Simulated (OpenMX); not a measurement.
# YHSe (P-6m2) in OpenMX: equation of state

How stiff is YHSe in PBE, and what volume does it want? The cell is scaled to several volumes.

All numbers are computed with OpenMX 3.8.5; they aren't measurements. Logs are shortened: lines on timing, memory, paths and dates and some standing lists are left out, and cuts for length are marked.

## (1) Starting point

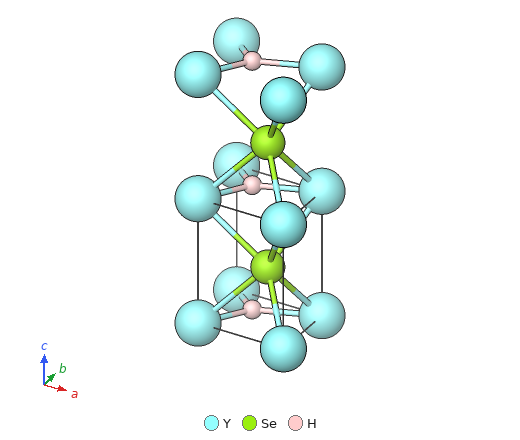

The structure, seen slightly off an axis (yttrium light teal, selenium green, hydrogen pink).

The cell comes from a database or a generator and needn't be the stable form of this composition.

## (2) Single point, PBE, 16.34 Å³/atom (volume scaled by 0.98)

File YHSe.dat:

```
System.CurrrentDirectory             ./
System.Name                          YHSe
DATA.PATH                            ./DFT_DATA13
level.of.stdout                      1
level.of.fileout                     0
Species.Number                       3
<Definition.of.Atomic.Species
  Y   Y8.0-s3p2d2            Y_PBE13
  Se  Se7.0-s3p2d2           Se_PBE13
  H   H6.0-s2p1              H_PBE13
Definition.of.Atomic.Species>

Atoms.Number                         3
Atoms.SpeciesAndCoordinates.Unit     FRAC
<Atoms.SpeciesAndCoordinates
    1  Y     0.0000000000    0.0000000000    0.0000000000   5.500  5.500
    2  Se    0.6666666667    0.3333333333    0.5000000000   3.000  3.000
    3  H     0.3333333333    0.6666666667    0.0000000000   0.500  0.500
Atoms.SpeciesAndCoordinates>

Atoms.UnitVectors.Unit               Ang
<Atoms.UnitVectors
     3.8151524964    0.0000000000    0.0000000000
    -1.9075762482    3.3040189812    0.0000000000
     0.0000000000    0.0000000000    3.8892699121
Atoms.UnitVectors>

scf.XcType                           GGA-PBE
scf.SpinPolarization                 off
scf.ElectronicTemperature            580.226
scf.maxIter                          100
scf.EigenvalueSolver                 band
scf.Kgrid                            9 9 7
scf.Mixing.Type                      rmm-diisk
scf.Init.Mixing.Weight               0.05
scf.Min.Mixing.Weight                0.001
scf.Max.Mixing.Weight                0.3
scf.Mixing.History                   25
scf.Mixing.StartPulay                8
scf.criterion                        1.0e-8
MD.Type                              nomd
scf.Ngrid                            40 40 48
scf.energycutoff                     400.0
```

Potentials or basis: OpenMX 2013 PBE set, Y8.0-s3p2d2, Se7.0-s3p2d2, H6.0-s2p1, fixed grid of 40 × 40 × 48 points.

The run is started by

```bash
> openmx YHSe.dat -nt 1 > YHSe.std
```

YHSe.out:

```text
Required cutoff energy (Ryd) for 3D-grids = 410.3734
      Used cutoff energy (Ryd) for 3D-grids = 405.0764, 405.0764, 420.9673
  Num. of grids of a-, b-, and c-axes = 40, 40, 48

  Num.Grid1.    40
  Num.Grid2.    40
  Num.Grid3.    48

  Cell_Volume =    330.840772904540 (Bohr^3)
  GridVol     =      0.004307822564 (Bohr^3)
  Cell vectors (bohr) of the grid cell (gtv)
    gtv_a =  0.180239820571,  0.000000000000,  0.000000000000
    gtv_b = -0.090119910285,  0.156092263388,  0.000000000000
    gtv_c =  0.000000000000,  0.000000000000,  0.153117800614
    |gtv_a| =  0.180239820571
    |gtv_b| =  0.180239820571
    |gtv_c| =  0.153117800614

***********************************************************

***********************************************************
                  SCF history at MD= 1
***********************************************************

   SCF=   1  NormRD=  1.000000000000  Uele= -13.697618220948
   SCF=   2  NormRD=  1.007664723619  Uele= -13.712522676603
   SCF=   3  NormRD=  0.970593981464  Uele= -13.717959488326
   SCF=   4  NormRD=  0.537782259718  Uele= -13.780733255571
   SCF=   5  NormRD=  0.306496997445  Uele= -13.804822948971
   SCF=   6  NormRD=  0.182685066496  Uele= -13.811660353370
   SCF=   7  NormRD=  0.114478868253  Uele= -13.811674741209
   SCF=   8  NormRD=  0.075056846159  Uele= -13.809448971308
   SCF=   9  NormRD=  0.009827131983  Uele= -13.798459950869
   SCF=  10  NormRD=  0.002316814171  Uele= -13.798005277350
   SCF=  11  NormRD=  0.000708573767  Uele= -13.797538297461
   SCF=  12  NormRD=  0.000037100946  Uele= -13.797587305749
   SCF=  13  NormRD=  0.000001355413  Uele= -13.797593948212
   SCF=  14  NormRD=  0.000000238054  Uele= -13.797593504489
   SCF=  15  NormRD=  0.000000042404  Uele= -13.797593566114
   SCF=  16  NormRD=  0.000000010229  Uele= -13.797593560415

***********************************************************
        Total energy (Hartree) at MD = 1
***********************************************************

  Uele.        -13.797593560415

  Ukin.         15.106084586077
  UH0.        -644.282406776553
  UH1.           0.018306958107
  Una.         -21.765216038463
  Unl.           3.269547512746
  Uxc0.         -4.830578532294
  Uxc1.         -4.830578532294
  Ucore.       607.184383483571
  Uhub.          0.000000000000
  Ucs.           0.000000000000
  Uzs.           0.000000000000
  Uzo.           0.000000000000
  Uef.           0.000000000000
  UvdW           0.000000000000
  Utot.        -50.130457339102

  Note:
[... 19 lines left out ...]
  (see also PRB 72, 045121(2005) for the energy contributions)

  Chemical potential (Hartree)      -0.193520188332

***********************************************************
           Eigenvalues (Hartree) of SCF KS-eq.
***********************************************************

   Chemical Potential (Hatree) =  -0.19352018833160
   Number of States            =  17.99999999999991
   Eigenvalues
              Up-spin           Down-spin

   kloop=0
   k1=  -0.44444 k2=  -0.44445 k3=  -0.42857

    1   -1.77038849399103  -1.77038849399103
    2   -1.04653499540742  -1.04653499540742
    3   -1.04403743166209  -1.04403743166209
    4   -1.03873184314069  -1.03873184314069
    5   -0.67365701276760  -0.67365701276760
    6   -0.37594929122706  -0.37594929122706
    7   -0.35746745882510  -0.35746745882510
    8   -0.33752720043728  -0.33752720043728
    9   -0.31119481392410  -0.31119481392410
   10   -0.08244771495120  -0.08244771495120
   11   -0.04468134850029  -0.04468134850029
   12   -0.03839419097170  -0.03839419097170
   13   -0.00658503003181  -0.00658503003181
   14    0.00831092452542   0.00831092452542
   15    0.04409514292876   0.04409514292876
   [... 28 higher levels ...]

   kloop=1
   k1=  -0.44444 k2=  -0.44445 k3=  -0.28571

    1   -1.77047830758430  -1.77047830758430
    2   -1.04720305261810  -1.04720305261810
    3   -1.04202969280211  -1.04202969280211
    4   -1.03908531338764  -1.03908531338764
    5   -0.67361206758998  -0.67361206758998
    6   -0.39671444759742  -0.39671444759742
    7   -0.34389773667276  -0.34389773667276
    8   -0.31697877353716  -0.31697877353716
    9   -0.30593040403159  -0.30593040403159
   10   -0.09918832507253  -0.09918832507253
   11   -0.06857878519137  -0.06857878519137
   12   -0.05641118653528  -0.05641118653528
   13   -0.02053775822758  -0.02053775822758
   14   -0.00088690710772  -0.00088690710772
   15    0.06920499118724   0.06920499118724
   [... 28 higher levels ...]

   [... 281 further k-points ...]

   kloop=283
   k1=   0.00000 k2=  -0.00000 k3=   0.00000

    1   -1.77160200685448  -1.77160200685448
    2   -1.04008041313823  -1.04008041313823
    3   -1.03620250618354  -1.03620250618354
    4   -1.03616996711795  -1.03616996711795
    5   -0.70994270260301  -0.70994270260301
    6   -0.35728574174736  -0.35728574174736
    7   -0.28562210150879  -0.28562210150879
    8   -0.28091843234520  -0.28091843234520
    9   -0.28078045314124  -0.28078045314124
   10   -0.16547304401323  -0.16547304401323
   11   -0.08038757885083  -0.08038757885083
   12   -0.08008865491966  -0.08008865491966
   13   -0.07587198816881  -0.07587198816881
   14   -0.07581849150069  -0.07581849150069
   15    0.08462301669041   0.08462301669041
   [... 28 higher levels ...]

***********************************************************
                   Mulliken populations
***********************************************************

  Total spin moment (muB)   0.000000000

                    Up spin      Down spin     Sum           Diff
      1    Y      5.005438635  5.005438635  10.010877269   0.000000000
      2   Se      3.336824967  3.336824967   6.673649934   0.000000000
      3    H      0.657736398  0.657736398   1.315472797   0.000000000

 Sum of MulP: up   =     9.00000 down          =     9.00000
              total=    18.00000 ideal(neutral)=    18.00000

  Decomposed Mulliken populations

    1    Y          Up spin      Down spin     Sum           Diff
            multiple
  s           0    1.000586975  1.000586975   2.001173950   0.000000000
   sum over m      1.000586975  1.000586975   2.001173950   0.000000000
  s           1    0.134890972  0.134890972   0.269781945   0.000000000
   sum over m      0.134890972  0.134890972   0.269781945   0.000000000
  s           2   -0.000773132 -0.000773132  -0.001546263   0.000000000
   sum over m     -0.000773132 -0.000773132  -0.001546263   0.000000000
   sum over m+mul  1.134704816  1.134704816   2.269409631   0.000000000
  px          0    0.994444989  0.994444989   1.988889978   0.000000000
  py          0    0.994461823  0.994461823   1.988923645   0.000000000
  pz          0    0.997882076  0.997882076   1.995764151   0.000000000
   sum over m      2.986788887  2.986788887   5.973577774   0.000000000
  px          1    0.044257634  0.044257634   0.088515269   0.000000000
  py          1    0.044169891  0.044169891   0.088339782   0.000000000
  pz          1    0.045615401  0.045615401   0.091230802   0.000000000
   sum over m      0.134042927  0.134042927   0.268085853   0.000000000
   sum over m+mul  3.120831814  3.120831814   6.241663627   0.000000000
  d3z^2-r^2   0    0.160067367  0.160067367   0.320134734   0.000000000
  dx^2-y^2    0    0.171060723  0.171060723   0.342121447   0.000000000
  dxy         0    0.171357897  0.171357897   0.342715793   0.000000000
  dxz         0    0.148587797  0.148587797   0.297175595   0.000000000
  dyz         0    0.148560697  0.148560697   0.297121393   0.000000000
   sum over m      0.799634481  0.799634481   1.599268962   0.000000000
  d3z^2-r^2   1   -0.011043044 -0.011043044  -0.022086089   0.000000000
  dx^2-y^2    1   -0.010181608 -0.010181608  -0.020363217   0.000000000
  dxy         1   -0.010148576 -0.010148576  -0.020297151   0.000000000
  dxz         1   -0.009176769 -0.009176769  -0.018353538   0.000000000
  dyz         1   -0.009182478 -0.009182478  -0.018364956   0.000000000
   sum over m     -0.049732476 -0.049732476  -0.099464951   0.000000000
   sum over m+mul  0.749902005  0.749902005   1.499804011   0.000000000

    2   Se          Up spin      Down spin     Sum           Diff
            multiple
  s           0    0.951768041  0.951768041   1.903536082   0.000000000
   sum over m      0.951768041  0.951768041   1.903536082   0.000000000
  s           1    0.020165479  0.020165479   0.040330958   0.000000000
   sum over m      0.020165479  0.020165479   0.040330958   0.000000000
  s           2    0.002200705  0.002200705   0.004401411   0.000000000
   sum over m      0.002200705  0.002200705   0.004401411   0.000000000
   sum over m+mul  0.974134225  0.974134225   1.948268451   0.000000000
  px          0    0.746560773  0.746560773   1.493121545   0.000000000
  py          0    0.746543146  0.746543146   1.493086293   0.000000000
  pz          0    0.721033205  0.721033205   1.442066411   0.000000000
   sum over m      2.214137124  2.214137124   4.428274249   0.000000000
  px          1    0.016738573  0.016738573   0.033477147   0.000000000
  py          1    0.016729501  0.016729501   0.033459003   0.000000000
  pz          1    0.026624614  0.026624614   0.053249227   0.000000000
   sum over m      0.060092689  0.060092689   0.120185377   0.000000000
   sum over m+mul  2.274229813  2.274229813   4.548459626   0.000000000
  d3z^2-r^2   0    0.017980234  0.017980234   0.035960467   0.000000000
  dx^2-y^2    0    0.010058138  0.010058138   0.020116277   0.000000000
  dxy         0    0.010064017  0.010064017   0.020128034   0.000000000
  dxz         0    0.015152338  0.015152338   0.030304677   0.000000000
  dyz         0    0.015146791  0.015146791   0.030293582   0.000000000
   sum over m      0.068401518  0.068401518   0.136803037   0.000000000
  d3z^2-r^2   1    0.006924860  0.006924860   0.013849720   0.000000000
  dx^2-y^2    1   -0.002540568 -0.002540568  -0.005081137   0.000000000
  dxy         1   -0.002545377 -0.002545377  -0.005090754   0.000000000
  dxz         1    0.009109464  0.009109464   0.018218927   0.000000000
  dyz         1    0.009111031  0.009111031   0.018222063   0.000000000
   sum over m      0.020059410  0.020059410   0.040118820   0.000000000
   sum over m+mul  0.088460928  0.088460928   0.176921857   0.000000000

    3    H          Up spin      Down spin     Sum           Diff
            multiple
  s           0    0.606669167  0.606669167   1.213338333   0.000000000
   sum over m      0.606669167  0.606669167   1.213338333   0.000000000
  s           1   -0.003738963 -0.003738963  -0.007477927   0.000000000
   sum over m     -0.003738963 -0.003738963  -0.007477927   0.000000000
   sum over m+mul  0.602930203  0.602930203   1.205860407   0.000000000
  px          0    0.015122030  0.015122030   0.030244061   0.000000000
  py          0    0.015075519  0.015075519   0.030151038   0.000000000
  pz          0    0.024608646  0.024608646   0.049217291   0.000000000
   sum over m      0.054806195  0.054806195   0.109612390   0.000000000
   sum over m+mul  0.054806195  0.054806195   0.109612390   0.000000000

***********************************************************
       xyz-coordinates (Ang) and forces (Hartree/Bohr)
***********************************************************

<coordinates.forces
  3
    1     Y     0.00000   0.00000   0.00000  -0.000011159128  0.000032441461  0.000000000022
    2    Se     1.90758   1.10134   1.94463  -0.000033237949 -0.000034138970 -0.000000000014
    3     H    -0.00000   2.20268   0.00000   0.000044494723  0.000001641937 -0.000000000008
coordinates.forces>

***********************************************************
       Fractional coordinates of the final structure
***********************************************************

     1      Y     0.00000000000000   0.00000000000000   0.00000000000000
     2     Se     0.66666666670000   0.33333333330000   0.50000000000000
     3      H     0.33333333330000   0.66666666670000   0.00000000000000
```

Wall time 1.8 min (1 thread of Arm Neoverse V1, shared host); peak memory 0.92 GiB.

What came out:

| Quantity | Value |
| --- | --- |
| Free energy | -1364.1192 eV |
| Band gap on the k mesh | 1.56 eV, indirect (least direct gap 1.74 eV) |
| Mulliken charges | Y +0.99; Se -0.67; H -0.32 e |

Caveat: Mulliken charges move with the basis; an odd mesh through Γ misses points on the zone boundary, where band edges often lie; the basis of atomic orbitals isn't converged, which shifts pressures, moduli and gaps.

## (3) Single point, PBE, 17.01 Å³/atom (volume scaled by 1.02)

YHSe.dat, as its differences from that of step 2:

```diff
@@ -22,5 +22,5 @@
 <Atoms.UnitVectors
-     3.8151524964    0.0000000000    0.0000000000
-    -1.9075762482    3.3040189812    0.0000000000
-     0.0000000000    0.0000000000    3.8892699121
+     3.8663687085    0.0000000000    0.0000000000
+    -1.9331843542    3.3483735219    0.0000000000
+     0.0000000000    0.0000000000    3.9414811075
 Atoms.UnitVectors>
```

Potentials or basis: OpenMX 2013 PBE set, Y8.0-s3p2d2, Se7.0-s3p2d2, H6.0-s2p1, fixed grid of 40 × 40 × 48 points.

The run is started by

```bash
> openmx YHSe.dat -nt 1 > YHSe.std
```

YHSe.out:

```text
Required cutoff energy (Ryd) for 3D-grids = 399.5733
      Used cutoff energy (Ryd) for 3D-grids = 394.4158, 394.4158, 409.8884
  Num. of grids of a-, b-, and c-axes = 40, 40, 48

  Num.Grid1.    40
  Num.Grid2.    40
  Num.Grid3.    48

  Cell_Volume =    344.344477917803 (Bohr^3)
  GridVol     =      0.004483652056 (Bohr^3)
  Cell vectors (bohr) of the grid cell (gtv)
    gtv_a =  0.182659435747,  0.000000000000,  0.000000000000
    gtv_b = -0.091329717871,  0.158187711595,  0.000000000000
    gtv_c =  0.000000000000,  0.000000000000,  0.155173318382
    |gtv_a| =  0.182659435747
    |gtv_b| =  0.182659435743
    |gtv_c| =  0.155173318382

***********************************************************

***********************************************************
                  SCF history at MD= 1
***********************************************************

   SCF=   1  NormRD=  1.000000000000  Uele= -13.617395219710
   SCF=   2  NormRD=  0.994943616318  Uele= -13.634205694236
   SCF=   3  NormRD=  0.543601924484  Uele= -13.708771618148
   SCF=   4  NormRD=  0.306277195018  Uele= -13.739021542910
   SCF=   5  NormRD=  0.181270824833  Uele= -13.748938843750
   SCF=   6  NormRD=  0.113314815596  Uele= -13.750534870133
   SCF=   7  NormRD=  0.074375332737  Uele= -13.749160158018
   SCF=   8  NormRD=  0.050619784999  Uele= -13.747032059440
[... 145 lines left out ...]
   sum over m      1.000492700  1.000492700   2.000985400   0.000000000
  s           1    0.141379101  0.141379101   0.282758203   0.000000000
   sum over m      0.141379101  0.141379101   0.282758203   0.000000000
  s           2   -0.000882476 -0.000882476  -0.001764953   0.000000000
   sum over m     -0.000882476 -0.000882476  -0.001764953   0.000000000
   sum over m+mul  1.140989325  1.140989325   2.281978650   0.000000000
  px          0    0.994613989  0.994613989   1.989227977   0.000000000
  py          0    0.994633702  0.994633702   1.989267405   0.000000000
  pz          0    0.998159513  0.998159513   1.996319026   0.000000000
   sum over m      2.987407204  2.987407204   5.974814408   0.000000000
  px          1    0.051458483  0.051458483   0.102916965   0.000000000
  py          1    0.051375614  0.051375614   0.102751227   0.000000000
  pz          1    0.052534988  0.052534988   0.105069977   0.000000000
[... 48 lines left out ...]
    3    H          Up spin      Down spin     Sum           Diff
            multiple
  s           0    0.610444335  0.610444335   1.220888669   0.000000000
   sum over m      0.610444335  0.610444335   1.220888669   0.000000000
  s           1   -0.003599979 -0.003599979  -0.007199959   0.000000000
   sum over m     -0.003599979 -0.003599979  -0.007199959   0.000000000
   sum over m+mul  0.606844355  0.606844355   1.213688711   0.000000000
  px          0    0.014396689  0.014396689   0.028793377   0.000000000
  py          0    0.014354062  0.014354062   0.028708125   0.000000000
  pz          0    0.023613835  0.023613835   0.047227671   0.000000000
   sum over m      0.052364586  0.052364586   0.104729173   0.000000000
   sum over m+mul  0.052364586  0.052364586   0.104729173   0.000000000

***********************************************************
       xyz-coordinates (Ang) and forces (Hartree/Bohr)
***********************************************************

<coordinates.forces
  3
    1     Y     0.00000   0.00000   0.00000  -0.000011387115  0.000019900024  0.000000000019
    2    Se     1.93318   1.11612   1.97074  -0.000031975064 -0.000020709936 -0.000000000012
    3     H    -0.00000   2.23225   0.00000   0.000043452974  0.000000757736 -0.000000000007
coordinates.forces>

***********************************************************
       Fractional coordinates of the final structure
***********************************************************

     1      Y     0.00000000000000   0.00000000000000   0.00000000000000
     2     Se     0.66666666670000   0.33333333330000   0.50000000000000
     3      H     0.33333333330000   0.66666666670000   0.00000000000000
```

YHSe.std:

```text
*******************************************************
 Welcome to OpenMX   Ver. 3.8.5
 Copyright (C), 2002-2014, T. Ozaki
 OpenMX comes with ABSOLUTELY NO WARRANTY.
 This is free software, and you are welcome to
 redistribute it under the constitution of the GNU-GPL.
*******************************************************
[... 216 lines left out ...]
  Uzs   =       0.000000000000
  Uzo   =       0.000000000000
  Uef   =       0.000000000000
  UvdW  =       0.000000000000
  Utot  =     -50.130760107389

*******************************************************
             MD or geometry opt. at MD = 1
*******************************************************

outputting data on grids to files...

The calculation was normally finished.
```

Wall time 1.8 min (1 thread of Arm Neoverse V1, shared host); peak memory 0.96 GiB.

What came out:

| Property | Result |
| --- | --- |
| Free energy | -1364.1275 eV |
| Band gap on the k mesh | 1.55 eV, indirect (least direct gap 1.76 eV) |
| Mulliken charges | Y +0.96; Se -0.64; H -0.32 e |

Caveat: Mulliken charges move with the basis; an odd mesh through Γ misses points on the zone boundary, where band edges often lie; the basis of atomic orbitals isn't converged, which shifts pressures, moduli and gaps.

[end of part 1 of 2]
